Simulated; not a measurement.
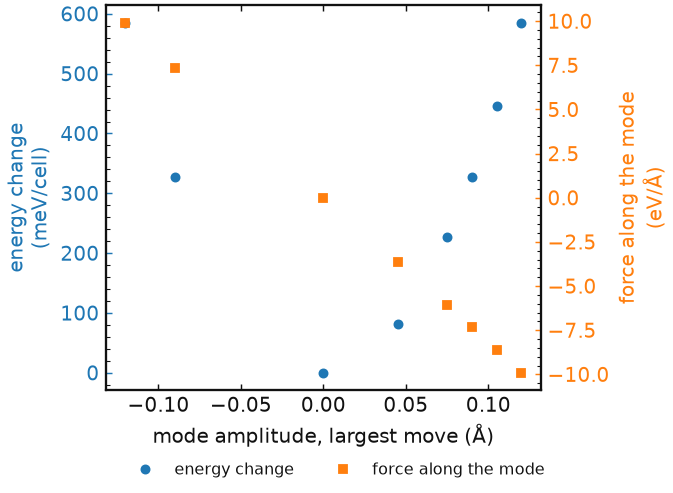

The picture above shows the energy change and force along the mode against mode amplitude for SiO₂, space group P6_422 (No. 181).

The given structure:
```
CELL_PARAMETERS angstrom
5.10538 0.00000 0.00000
-2.55269 4.42139 0.00000
0.00000 0.00000 5.58505
ATOMIC_POSITIONS crystal
Si 0.00000 0.50000 0.33333
Si 0.50000 0.50000 0.66667
Si 0.50000 0.00000 0.00000
O 0.58396 0.79198 0.83333
O 0.79198 0.58396 0.50000
O 0.79198 0.20802 0.16667
O 0.41604 0.20802 0.83333
O 0.20802 0.41604 0.50000
O 0.20802 0.79198 0.16667
```

Displacement pattern for amplitude 1 (x, y, z for each atom, in the order of the cell):
```csv
atom,x,y,z
Si1,0.00,0.00,0.70
Si2,0.00,0.00,0.70
Si3,0.00,0.00,0.70
O4,-0.39,0.68,-0.62
O5,-0.79,0.00,-0.62
O6,0.39,0.68,-0.62
O7,0.39,-0.68,-0.62
O8,0.79,0.00,-0.62
O9,-0.39,-0.68,-0.62
```

How it was computed, with an electronic-structure code: a normal mode of the cell frozen into a crystal at growing amplitude, by plane-wave density functional theory with PAW datasets, free energies less that of the undisturbed cell; scalar-relativistic. Level: PBE, no spin polarisation.

- wave cutoff: 420 eV
- k mesh: 6×6×4
- occupations: Gaussian
- smearing width: 0.05 eV
- k shift: (0, 0, 0) (mesh steps)
- start: relaxed

The points at mode amplitude −0.09, −0.03, 0.06 and 0.12 follow from computed ones by symmetry.

The points at mode amplitude −0.060 Å, −0.030 Å, 0.015 Å, 0.030 Å and 0.060 Å are left out of the plot. What values does the calculation give there?

```
mode amplitude, largest move (Å)  energy change (meV/cell)  force along the mode (eV/Å)
                          -0.060                     144.5                          4.8
                          -0.030                      36.0                          2.4
                           0.015                       9.0                         -1.2
                           0.030                      36.0                         -2.4
                           0.060                     144.5                         -4.8
```

Run times: 9 of the runs behind this (PBE single point; inputs of 9 atoms) took 4.5 to 6.5 s of wall time each (median 4.6 s), on 2 threads of Arm Neoverse V1 or Arm Neoverse V2. Launch command: `dft run input.yaml --threads 2 --pin off --max-ram 5120MiB --backend cpu --events-out ev --progress --plain --runs-dir out`. The hosts were shared, and the program was a development build.
